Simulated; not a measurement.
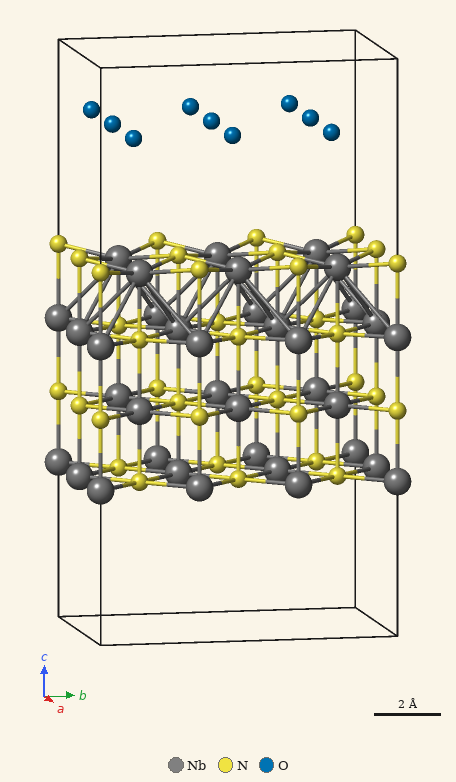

Figure 1. The structure as given in the input (ball-and-stick view of the 2 × 3 repeat of the cell, with the vacuum cut short, seen slightly off an axis). An atom can appear more than once, as a periodic image.

Single-point calculation, with input and output: Nb4N4O (part 1 of 2)

- system: Nb4N4O (slab, 9 atoms in the cell)
- method: DFT PBEsol, scalar-relativistic, plane waves, PAW, no spin polarisation

The structure derives from an entry of the Crystallography Open Database. It belongs to a series of runs on one base structure; here: O lifted by +3.00 A from its best place. Figures and captions count atoms from 1; the log counts them from 0 in places.

What the program printed
```
Engine: dft, x86_64-unknown-linux-gnu
Pseudopotentials: kind: paw
Pseudopotential: Nb, paw, valence charge 13, recommended cutoff 420 eV (normal), Nb.paw
Pseudopotential: N, paw, valence charge 5, recommended cutoff 420 eV (normal), N.paw
Pseudopotential: O, paw, valence charge 6, recommended cutoff 420 eV (normal), O.paw
Functional definition: PBEsol
  exchange = pbesol_x
  correlation = pbesol_c
Crystal: 9 atoms, lattice volume = 245.335 Å³
Basis set: ecut = 420 eV, 4829 PW (Γ), exchange–correlation on 48×48×360 points (8 copies of the dense FFT grid, shifted against one another)
Bands: 48, of which v1, the nominal top of the filled ones, is band 39 counted from 1 (38 counted from 0)
Symmetry: 2 space group operations
Space group: Pm (ITA 6), of the structure as read, at distance tolerance 6.3e-5 Å
k-points: 25 of 81 (time reversal used)
Non-local potential: Nb, projectors of the file, l = 0: 3, l = 1: 2, l = 2: 2, l = 3: 1
Non-local potential: N, projectors of the file, l = 0: 2, l = 1: 2, l = 2: 1
Non-local potential: O, projectors of the file, l = 0: 2, l = 1: 2, l = 2: 1
PAW form: soft (Blöchl's): semilocal exchange-correlation on the pseudo side does not see the compensation charge
PAW frozen core: Nb, regenerated for the run's functional, and the local potential with it (the file was generated under x = pbe(κ = 0.804, μ = 0.2195149727645171), c = pbe(β = 0.06672455060314922))
PAW frozen core: N, regenerated for the run's functional, and the local potential with it (the file was generated under x = pbe(κ = 0.804, μ = 0.2195149727645171), c = pbe(β = 0.06672455060314922))
PAW frozen core: O, regenerated for the run's functional, and the local potential with it (the file was generated under x = pbe(κ = 0.804, μ = 0.2195149727645171), c = pbe(β = 0.06672455060314922))
PAW one-centre angular grid: Nb, 590 points (default); XC on 64 Gauss nodes
PAW one-centre angular grid: N, 110 points (default); XC on 64 Gauss nodes
PAW one-centre angular grid: O, 110 points (default); XC on 64 Gauss nodes
Initial density: superposition of atomic densities (neutral atoms: chi_scale 0, normalization atom), corrected by the library's trained network
Initial wavefunctions: pseudopotential atomic-orbital guess
Functional: x = pbesol(κ = 0.804, μ = 0.12345679012345678), c = pbesol(β = 0.046)
SCF iter   1: F=—  HF=-20062.940729 eV  |F-HF|=—  |Δ(HF+E_count)|=         —  Δρ=8.15e-2  dr2=1.55e2  ethr=1.77e-3  p=-0.116 e·Å  D=-8.54e-2 V/Å  ΔV_dip=2.18 eV  dr2_dipole=1.05e2  V_vac-E_F(+/−)=6.33/4.14 eV  ⟨swp⟩=7.5  Hψ=5722  notcnv=0
efield: sawtooth ramp at fractional position 0.0249 (placed from the atoms, in the widest stretch of the axis that holds none; the zero of the levels goes with the place), width 0.0400; the density the first Hamiltonian is built on has a dipole p = -0.116 e·Å; the dipole correction subtracts the counter field D = -8.54e-2 V/Å, which shifts the + side's vacuum level by +2.18 eV against the − side's; the planar-averaged density in the ramp window peaks in size at 5.7e-5 e/Å³
preconditioner: auto → LDOS  [metal: Δε(μ)=0.015 eV  Ē_g=8.483 eV  σ=0.100 eV  W_gap=0.09  n_scr=46 (ndim 8)  ℏωp=16.1 eV  f_vac=0.528  D(μ)=4.54/eV (n_scr^D=14)  β→1.0]
SCF iter   2: F=—  HF=-20762.245766 eV  |F-HF|=—  |Δ(HF+E_count)|=    6.99e2  Δρ=3.29e-1  dr2=2.30e3  ethr=1.77e-3  p=-5.840 e·Å  D=-4.31e0 V/Å  ΔV_dip=110.14 eV  dr2_dipole=1.49e3  V_vac-E_F(+/−)=111.76/1.61 eV  ⟨swp⟩=14.0  Hψ=8043  notcnv=0  defer=90  recentre
SCF iter   3: F=—  HF=-20134.152338 eV  |F-HF|=—  |Δ(HF+E_count)|=    6.28e2  Δρ=2.67e-1  dr2=1.58e3  ethr=1.77e-3  p=-1.220 e·Å  D=-8.99e-1 V/Å  ΔV_dip=23.00 eV  dr2_dipole=9.61e2  V_vac-E_F(+/−)=25.27/2.27 eV  ⟨swp⟩=6.6  Hψ=4335  notcnv=0  defer=33
SCF iter   4: F=—  HF=-20101.276865 eV  |F-HF|=—  |Δ(HF+E_count)|=    3.29e1  Δρ=1.77e-1  dr2=6.93e2  ethr=1.77e-3  p=-0.876 e·Å  D=-6.46e-1 V/Å  ΔV_dip=16.52 eV  dr2_dipole=4.14e2  V_vac-E_F(+/−)=19.07/2.56 eV  ⟨swp⟩=3.0  Hψ=1978  notcnv=0  defer=25
SCF iter   5: F=—  HF=-20251.508931 eV  |F-HF|=—  |Δ(HF+E_count)|=    1.50e2  Δρ=2.87e-1  dr2=1.33e4  ethr=1.77e-3  p=1.207 e·Å  D=8.90e-1 V/Å  ΔV_dip=-22.77 eV  dr2_dipole=1.67e4  V_vac-E_F(+/−)=-12.99/9.79 eV  ⟨swp⟩=26.8  Hψ=27826  notcnv=0  defer=65  recentre
SCF iter   6: F=—  HF=-20090.979821 eV  |F-HF|=—  |Δ(HF+E_count)|=    1.61e2  Δρ=1.20e-1  dr2=7.99e2  ethr=1.77e-3  p=0.454 e·Å  D=3.35e-1 V/Å  ΔV_dip=-8.55 eV  dr2_dipole=8.53e2  V_vac-E_F(+/−)=-3.39/5.16 eV  ⟨swp⟩=18.8  Hψ=10765  notcnv=0  defer=73
SCF iter   7: F=—  HF=-20067.212765 eV  |F-HF|=—  |Δ(HF+E_count)|=    2.38e1  Δρ=8.63e-2  dr2=1.61e2  ethr=1.77e-3  p=-0.000 e·Å  D=-2.20e-4 V/Å  ΔV_dip=0.01 eV  dr2_dipole=1.07e2  V_vac-E_F(+/−)=4.15/4.13 eV  ⟨swp⟩=14.5  Hψ=6682  notcnv=0  defer=80
SCF iter   8: F=—  HF=-20061.470479 eV  |F-HF|=—  |Δ(HF+E_count)|=    5.74e0  Δρ=1.62e-1  dr2=5.92e2  ethr=1.77e-3  p=-0.382 e·Å  D=-2.82e-1 V/Å  ΔV_dip=7.21 eV  dr2_dipole=3.59e2  V_vac-E_F(+/−)=9.87/2.63 eV  ⟨swp⟩=13.2  Hψ=4861  notcnv=0  defer=60  recentre
SCF iter   9: F=—  HF=-20058.135285 eV  |F-HF|=—  |Δ(HF+E_count)|=    3.34e0  Δρ=8.12e-2  dr2=1.29e2  ethr=1.77e-3  p=-0.325 e·Å  D=-2.39e-1 V/Å  ΔV_dip=6.12 eV  dr2_dipole=7.70e1  V_vac-E_F(+/−)=9.31/3.16 eV  ⟨swp⟩=4.5  Hψ=2045  notcnv=0  defer=38
SCF iter  10: F=—  HF=-20060.016071 eV  |F-HF|=—  |Δ(HF+E_count)|=    1.88e0  Δρ=7.79e-2  dr2=1.42e2  ethr=1.77e-3  p=-0.189 e·Å  D=-1.39e-1 V/Å  ΔV_dip=3.56 eV  dr2_dipole=9.27e1  V_vac-E_F(+/−)=7.63/4.03 eV  ⟨swp⟩=4.4  Hψ=2137  notcnv=0  defer=34
SCF iter  11: F=—  HF=-20057.712567 eV  |F-HF|=—  |Δ(HF+E_count)|=    2.30e0  Δρ=4.14e-2  dr2=4.05e1  ethr=1.77e-3  p=-0.254 e·Å  D=-1.87e-1 V/Å  ΔV_dip=4.79 eV  dr2_dipole=2.77e1  V_vac-E_F(+/−)=8.63/3.77 eV  ⟨swp⟩=2.2  Hψ=1485  notcnv=0  defer=37
SCF iter  12: F=—  HF=-20057.537007 eV  |F-HF|=—  |Δ(HF+E_count)|=   1.76e-1  Δρ=3.08e-2  dr2=1.41e1  ethr=1.77e-3  p=-0.260 e·Å  D=-1.92e-1 V/Å  ΔV_dip=4.90 eV  dr2_dipole=9.38e0  V_vac-E_F(+/−)=8.65/3.65 eV  ⟨swp⟩=1.8  Hψ=1436  notcnv=0  defer=32
SCF iter  13: F=—  HF=-20059.375259 eV  |F-HF|=—  |Δ(HF+E_count)|=    1.84e0  Δρ=7.74e-2  dr2=1.39e2  ethr=1.77e-3  p=-0.220 e·Å  D=-1.62e-1 V/Å  ΔV_dip=4.14 eV  dr2_dipole=8.97e1  V_vac-E_F(+/−)=8.15/3.98 eV  ⟨swp⟩=1.6  Hψ=1185  notcnv=0  defer=32  recentre
SCF iter  14: F=—  HF=-20057.758770 eV  |F-HF|=—  |Δ(HF+E_count)|=    1.62e0  Δρ=4.95e-2  dr2=5.61e1  ethr=1.77e-3  p=-0.280 e·Å  D=-2.06e-1 V/Å  ΔV_dip=5.27 eV  dr2_dipole=3.69e1  V_vac-E_F(+/−)=9.09/3.80 eV  ⟨swp⟩=1.4  Hψ=1409  notcnv=0  defer=33
SCF iter  15: F=—  HF=-20058.103475 eV  |F-HF|=—  |Δ(HF+E_count)|=   3.45e-1  Δρ=7.04e-2  dr2=1.15e2  ethr=1.77e-3  p=-0.255 e·Å  D=-1.88e-1 V/Å  ΔV_dip=4.80 eV  dr2_dipole=7.40e1  V_vac-E_F(+/−)=8.73/3.92 eV  ⟨swp⟩=1.1  Hψ=1384  notcnv=0  defer=30
SCF iter  16: F=—  HF=-20057.466835 eV  |F-HF|=—  |Δ(HF+E_count)|=   6.37e-1  Δρ=2.60e-2  dr2=9.21e0  ethr=1.77e-3  p=-0.303 e·Å  D=-2.23e-1 V/Å  ΔV_dip=5.71 eV  dr2_dipole=5.00e0  V_vac-E_F(+/−)=9.13/3.42 eV  ⟨swp⟩=1.5  Hψ=1213  notcnv=0  defer=30
SCF iter  17: F=—  HF=-20057.445697 eV  |F-HF|=—  |Δ(HF+E_count)|=   2.11e-2  Δρ=2.27e-2  dr2=7.41e0  ethr=1.77e-3  p=-0.286 e·Å  D=-2.11e-1 V/Å  ΔV_dip=5.40 eV  dr2_dipole=4.95e0  V_vac-E_F(+/−)=9.04/3.65 eV  ⟨swp⟩=2.7  Hψ=1517  notcnv=0  defer=29
SCF iter  18: F=—  HF=-20057.424667 eV  |F-HF|=—  |Δ(HF+E_count)|=   2.10e-2  Δρ=1.84e-2  dr2=6.54e0  ethr=1.77e-3  p=-0.285 e·Å  D=-2.10e-1 V/Å  ΔV_dip=5.37 eV  dr2_dipole=4.42e0  V_vac-E_F(+/−)=9.00/3.63 eV  ⟨swp⟩=1.0  Hψ=1199  notcnv=0  defer=27
SCF iter  19: F=—  HF=-20057.385744 eV  |F-HF|=—  |Δ(HF+E_count)|=   3.89e-2  Δρ=5.55e-3  dr2=5.28e-2  ethr=1.77e-3  p=-0.301 e·Å  D=-2.22e-1 V/Å  ΔV_dip=5.68 eV  dr2_dipole=1.21e-2  V_vac-E_F(+/−)=9.19/3.51 eV  ⟨swp⟩=1.1  Hψ=1173  notcnv=0  defer=27
SCF iter  20: F=—  HF=-20057.381903 eV  |F-HF|=—  |Δ(HF+E_count)|=   3.84e-3  Δρ=8.69e-4  dr2=3.36e-3  ethr=6.77e-5  p=-0.304 e·Å  D=-2.25e-1 V/Å  ΔV_dip=5.74 eV  dr2_dipole=2.17e-4  V_vac-E_F(+/−)=9.24/3.50 eV  ⟨swp⟩=2.5  Hψ=1712  notcnv=0  defer=30
SCF iter  21: F=—  HF=-20057.382286 eV  |F-HF|=—  |Δ(HF+E_count)|=   3.84e-4  Δρ=1.37e-3  dr2=1.59e-3  ethr=4.30e-6  p=-0.308 e·Å  D=-2.27e-1 V/Å  ΔV_dip=5.80 eV  dr2_dipole=8.25e-6  V_vac-E_F(+/−)=9.28/3.48 eV  ⟨swp⟩=2.4  Hψ=1725  notcnv=0  defer=27
SCF iter  22: F=—  HF=-20057.382332 eV  |F-HF|=—  |Δ(HF+E_count)|=   4.56e-5  Δρ=1.80e-3  dr2=5.29e-3  ethr=2.04e-6  p=-0.310 e·Å  D=-2.29e-1 V/Å  ΔV_dip=5.85 eV  dr2_dipole=1.77e-3  V_vac-E_F(+/−)=9.32/3.47 eV  ⟨swp⟩=2.1  Hψ=1696  notcnv=0  defer=26  recentre
SCF iter  23: F=—  HF=-20057.382185 eV  |F-HF|=—  |Δ(HF+E_count)|=   1.47e-4  Δρ=1.20e-3  dr2=3.00e-3  ethr=2.04e-6  p=-0.311 e·Å  D=-2.29e-1 V/Å  ΔV_dip=5.86 eV  dr2_dipole=1.19e-3  V_vac-E_F(+/−)=9.33/3.47 eV  ⟨swp⟩=1.2  Hψ=1191  notcnv=0  defer=26
SCF iter  24: F=—  HF=-20057.382051 eV  |F-HF|=—  |Δ(HF+E_count)|=   1.34e-4  Δρ=2.24e-4  dr2=4.18e-5  ethr=2.04e-6  p=-0.312 e·Å  D=-2.30e-1 V/Å  ΔV_dip=5.88 eV  dr2_dipole=6.61e-6  V_vac-E_F(+/−)=9.35/3.47 eV  ⟨swp⟩=2.1  Hψ=1580  notcnv=0  defer=26
SCF iter  25: F=—  HF=-20057.382152 eV  |F-HF|=—  |Δ(HF+E_count)|=   1.01e-4  Δρ=6.19e-5  dr2=3.25e-5  ethr=5.36e-8  p=-0.312 e·Å  D=-2.30e-1 V/Å  ΔV_dip=5.88 eV  dr2_dipole=1.53e-5  V_vac-E_F(+/−)=9.35/3.47 eV  ⟨swp⟩=2.8  Hψ=1849  notcnv=0  defer=26
SCF iter  26: F=—  HF=-20057.382152 eV  |F-HF|=—  |Δ(HF+E_count)|=   7.14e-8  Δρ=1.71e-5  dr2=2.42e-6  ethr=4.16e-8  p=-0.312 e·Å  D=-2.30e-1 V/Å  ΔV_dip=5.88 eV  dr2_dipole=5.62e-7  V_vac-E_F(+/−)=9.35/3.47 eV  ⟨swp⟩=1.4  Hψ=1191  notcnv=0  defer=25
SCF iter  27: F=—  HF=-20057.382153 eV  |F-HF|=—  |Δ(HF+E_count)|=   4.39e-8  Δρ=5.17e-6  dr2=4.86e-7  ethr=3.10e-9  p=-0.312 e·Å  D=-2.30e-1 V/Å  ΔV_dip=5.88 eV  dr2_dipole=1.63e-7  V_vac-E_F(+/−)=9.35/3.47 eV  ⟨swp⟩=2.3  Hψ=1584  notcnv=0  defer=25
SCF iter  28: F=-20057.382153 eV  HF=-20057.382153 eV  |F-HF|=3.17e-9  |Δ(HF+E_count)|=   3.73e-8  Δρ=1.28e-6  dr2=4.51e-9  ethr=1.28e-10  p=-0.312 e·Å  D=-2.30e-1 V/Å  ΔV_dip=5.88 eV  dr2_dipole=1.57e-11  V_vac-E_F(+/−)=9.35/3.47 eV  ⟨swp⟩=37.5  Hψ=17582  notcnv=0
SCF 1 converged in 28 iterations: F = -20057.382153 eV  dr2 = 4.51e-9
  greatest PAW one-centre occupation: 0.998 electrons in one spin orbital (limit 2), on the Nb atom at site 2 (counted from 0), in its partial waves of l = 0
```

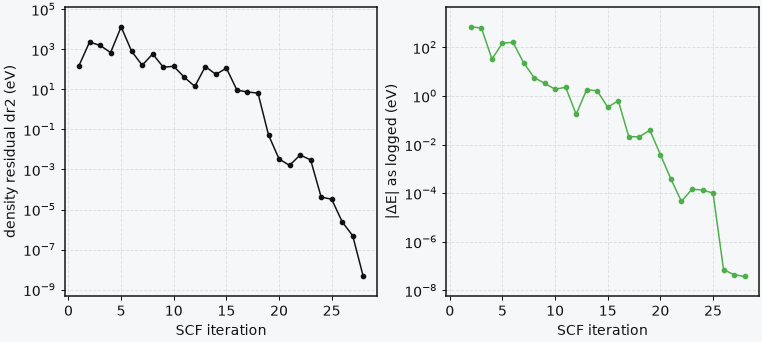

Figure 2. Convergence of the self-consistent field: density residual dr2 and size of the energy change against the SCF iteration. The residual falls unevenly and jumps up by a factor of two or more 6 times on the way down.

```
WARN: The output density's exchange-correlation potential varies sharply where the density is thin. Do not read a vacuum level from v_tot or v_xc, or from such a field of the output density. On a cell that repeats whose density bears no net charge and no dipole along the vacuum's axis use v_es (v_loc + v_h of the components); under efield.dipole_correction with no amplitude use v_es + v_field, which holds any external_charges[].barrier, or the levels of the report's work_function block, which leave it out; under a non-zero efield.amplitude the vacuum is tilted and has no level; on a cell that repeats and bears such a dipole with no correction it is tilted too, and efield.dipole_correction with no amplitude gives each side of its ramp a level where efield: is served; in a cell that repeats whose density bears a net charge (total_charge, or a fill off its count) it is curved and has none; of a slab under crystal.periodic whose density bears no net charge use v_es, which has a level on each side, short of where the two are joined; of another it falls or rises all the way out and has none; of a slab beside external_charges read slab_vacuum_level instead, which it has where they leave it neutral. The grid or the basis barely resolves most such structure, and the values can differ between equally converged runs; as a rule a tighter scf.convergence.dr2_threshold does not remove it. Where the density itself ripples (under the LDA too) a higher basis.ecutwfc lessens it. The files hold the spikes' plane waves up to the density's cutoff. Files: v_tot_of_output_density and the like, and their columns of v_z.tsv (output.write_potential); v_xc_of_output_density and the like, and their columns of v_comp_z.tsv (output.write_potential_components). Measured: with its Gaussian average of σ = 0.25 Å subtracted twice, the exchange-correlation potential is over 0.1 eV at 53 of the grid points where the equally averaged density (valence and model cores) is under 1e-3 e/Å³, and 0.251 eV at the most among them, at an averaged density of 7.7e-7 e/Å³. The input density's (outcome.potential() and, of a run that writes arrays, v_tot and v_xc) is over 0.1 eV, so measured, at 38 points of its own thin density, 0.274 eV at the most. See output.write_potential in the manual, Limitations
SCF converged after 28 iterations
Free energy (F): -20057.382153 eV
Harris-Foulkes:  -20057.382153 eV  (|F-HF|=3.17e-9)
Internal energy: -20057.331206 eV  (E = F + TS)
E sigma→0 (E₀):  -20057.356679 eV
Entropy (-TS):   -0.050946 eV (-5.661 meV/atom)
Fermi energy:    3.098475 eV
```

Timing: the PBEsol single point behind this (9 atoms in its input) took 38 s of wall time on 2 threads of Intel Xeon Platinum 8488C (Sapphire Rapids), with a peak memory of 0.66 GiB. The command was `dft run input.yaml --threads 2 --pin off --max-ram 5120MiB --backend cpu --events-out ev --progress --plain --runs-dir out`. The host was shared, so the time is rough. The program was a development build.
